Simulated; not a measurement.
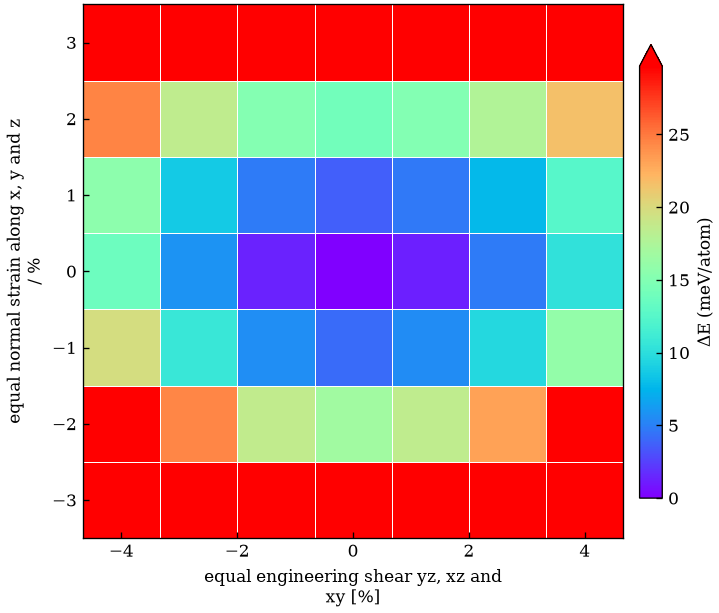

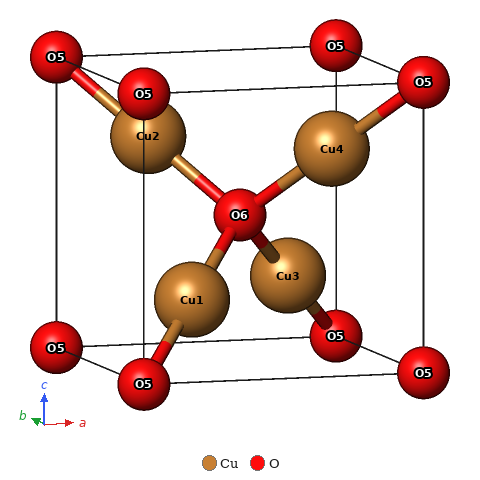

Energy landscape of Cu2O (Pn-3m, No. 224; 6 atoms in the cell). The energy is mapped over two homogeneous strains (x, y and z along the cube axes). The first coordinate is: equal engineering shear yz, xz and xy; the second: equal normal strain along x, y and z. Nothing is relaxed (fractional coordinates fixed). The scan uses a 7 × 7 grid. Points are written as (first, second). Energies: meV/atom, counted from the lowest grid point. Theory: DFT PBE+U, scalar-relativistic, plane waves, PAW. Settings: cutoff 520 eV, k-mesh 6×6×6, gaussian smearing 0.05 eV, U_eff Cu 4 eV, no spin polarisation.

Drawn: one coloured cell a grid point, one colour for all values above the top of the scale. The second picture is the structure at the lowest point

**What does the map say about the system?**

The lowest grid point is at (0.00 %, 0 %). No other kind of well shows on this grid. The highest grid point, (−4.00 %, −3 %), lies 59.4 meV/atom above the lowest. Round the minimum the two coordinates are nearly uncoupled. The gap on the k-mesh is 0.7 eV at the lowest point and runs from 0.5 to 0.9 eV over the map.

Time for the 49 points that were run: 13 min on 2 threads of Arm Neoverse N1 (shared host).

PAW datasets: the set soft_1.
